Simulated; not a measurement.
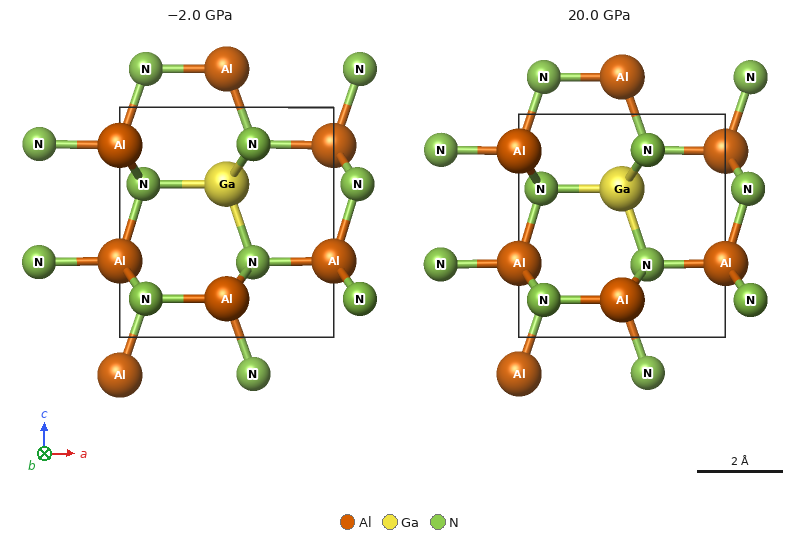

A crystal of Al$_{3}$GaN$_{4}$ (set up in Pm), relaxed (cell and atoms) at several target pressures. The picture shows the first and the last member. Style: ball-and-stick. Shown: the cell of the calculation, along the b axis.

Computed with an electronic-structure code: DFT PBEsol, scalar-relativistic, plane waves, PAW. Set-up: plane-wave cutoff 420 eV; k-point mesh 6 × 8 × 4; occupations gaussian; smearing width 0.02 eV; no spin polarisation; cell and atoms relaxed; force threshold 0.008 eV/Å.

```
pressure (GPa)  volume (Å³/atom)  a (Å)  b (Å)  c (Å)  band gap (eV)
          −2.0            10.805  5.062  3.141  5.437           3.39
           0.0            10.691  5.043  3.130  5.418           3.48
           2.0            10.584  5.025  3.120  5.400           3.56
           5.0                 ?      ?      ?      ?              ?
          10.0            10.211  4.960  3.085  5.338           3.84
          20.0             9.818  4.889  3.047  5.272           4.15
```

### One row is withheld. What does the calculation give there?

Murnaghan's form V = V₀(1 + B′P/B₀)^(−1/B′), with V₀ = 10.691 Å³ from the row at zero pressure, fits the other rows with B₀ = 197 GPa and B′ = 4.00 (largest miss 0.003 Å³). At 5.0 GPa it gives 10.691 × (1 + 4.00 × 5.0/197)^(−1/4.00) = 10.436 Å³ per atom. The calculation gives 10.437 Å³/atom (a = 5.000 Å, b = 3.106 Å, c = 5.376 Å). The estimate is 0.001 Å³/atom too low. For the gap a parabola through the rows 0.0, 2.0, 10.0 gives 3.67 eV, and the calculation 3.67 eV (semilocal gaps, lower than measured ones as a rule). From the first member to the last: Ga–N 1.952 → 1.891 Å, Al–N 1.912 → 1.852 Å, Ga–N 1.965 → 1.904 Å.

The whole series:

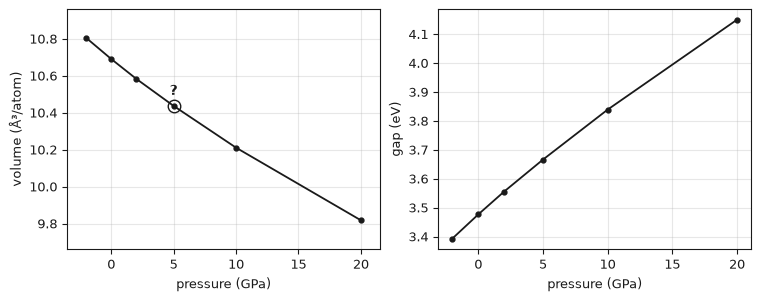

Whether another phase lies lower wasn't checked.

Timing: 6 of the runs behind this (inputs of 8 atoms) took 9.1 to 32 s of wall time each (median 27 s), on 2 threads of AMD EPYC 9R45 (Zen 5) or Intel Xeon Platinum 8259CL (Skylake/Cascade Lake). Of these: PBEsol cell relaxation, 9.1 s. Launch command: `dft run input.yaml --threads 2 --pin off --max-ram 5120MiB --backend cpu --events-out ev --progress --plain --runs-dir out`. The hosts were shared with other jobs. The program was a development build.
